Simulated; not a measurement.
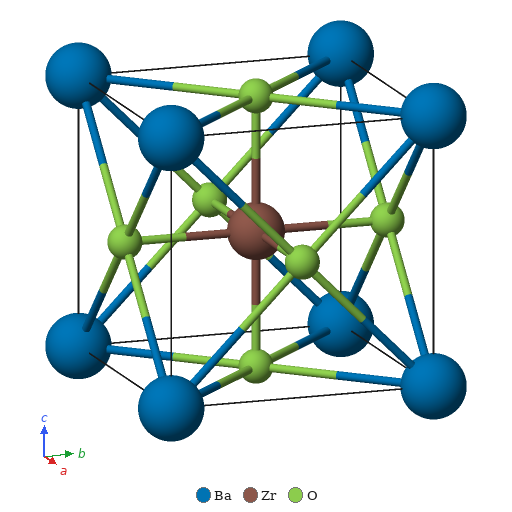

System: BaZrO₃, space group Pm-3m (No. 221). The picture shows the cell.

Starting cell:
```xyz
5
Lattice="4.2268 0.0000 0.0000 0.0000 4.2268 0.0000 0.0000 0.0000 4.2268" Properties=species:S:1:pos:R:3 pbc="T T T"
Ba    0.0000    0.0000    0.0000
Zr    2.1134    2.1134    2.1134
O     2.1134    0.0000    2.1134
O     2.1134    2.1134    0.0000
O     0.0000    2.1134    2.1134
```

How it was computed, with an electronic-structure code: energy, stress and cell of a relaxed crystal along a series of strains, atoms and what the cell freedom names relaxed within the symmetry; stress is positive in compression; plane waves with PAW datasets, Γ-centred k mesh; energies extrapolated to zero smearing. Level: PBE, no spin polarisation.

| setting | value |
| --- | --- |
| wave cutoff | 420 eV |
| k mesh | 6×6×6 |
| occupations | Gaussian |
| smearing width | 0.02 eV |
| strain kind | stretch along c with a and b held |
| cell freedom | cell held, only c stretched |

Describe the result: the energy change and stress zz against strain. The strain takes the values −4.5, −3.0, −1.5, 0.0, 1.5, 3.0, 4.5 %.

The energy rises on both sides of the starting structure, which is therefore the lowest of these points. The energy change is 32.95 meV/atom at strain −4.5 % and 23.47 meV/atom at 4.5 %; the lowest computed point is at strain 0.0 % (0.00 meV/atom), in a single well. The stress zz falls from 16.80 GPa at strain −4.5 % to −10.25 GPa at 4.5 %, and changes sign near 0.0 %.

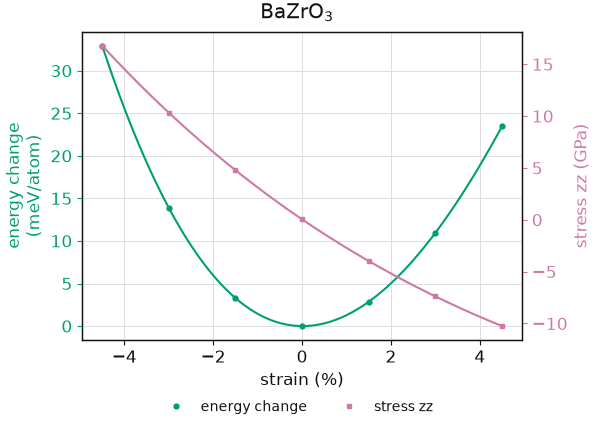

Cost: 7 timed runs behind this (PBE single point; inputs of 5 atoms) needed 2.8 to 6.1 s of wall time each (median 4.7 s), on one thread of Arm Neoverse V1 or Arm Neoverse V2. Launch command: `dft run input.yaml --threads 1 --pin off --max-ram 2560MiB --backend cpu --events-out ev --progress --plain --runs-dir out`. The hosts were shared, so the times are rough. The program was a development build.
